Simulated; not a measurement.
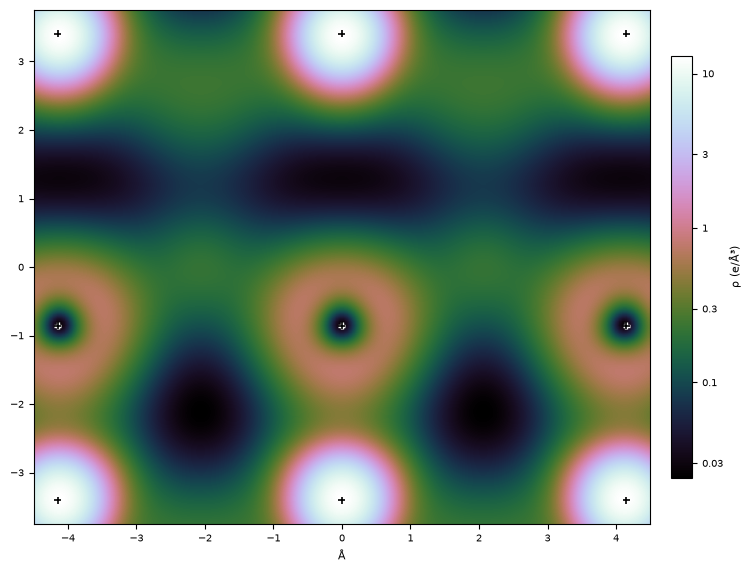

The valence electron density on a plane through atoms (crosses mark nuclei in the plane).

The calculation used DFT PBEsol, scalar-relativistic, plane waves, PAW.

Candidates:
A. GaAs (slab), a = 4.00 Å, b = 5.66 Å, c = 25.00 Å, α = 90.00°, β = 90.00°, γ = 90.00°. Not relaxed (largest force 1.6 eV/Å).
B. SnS, a = 4.04 Å, b = 11.30 Å, c = 4.04 Å, α = 90.00°, β = 90.00°, γ = 90.00°. Space group Cmcm.
C. InP, a = 4.15 Å, b = 4.15 Å, c = 6.81 Å, α = 90.00°, β = 90.00°, γ = 120.00°. Space group P6₃mc; a cell that goes back to a database of computed crystals (as listed there, or changed since), not necessarily the ambient phase.

### Which system is this?

Candidate C: InP on the (010) plane of the conventional cell, which holds In and P. In–P (2.55 Å): ρ is about 0.45 e/Å³ halfway.

Run times: 3 timed runs behind this (inputs of 4 to 12 atoms) took 29 s to 3.4 min of wall time each, on 1 to 2 threads of AMD EPYC 7R43 (Zen 3) or Arm Neoverse V1. The hosts were shared with other jobs. The program was a development build.
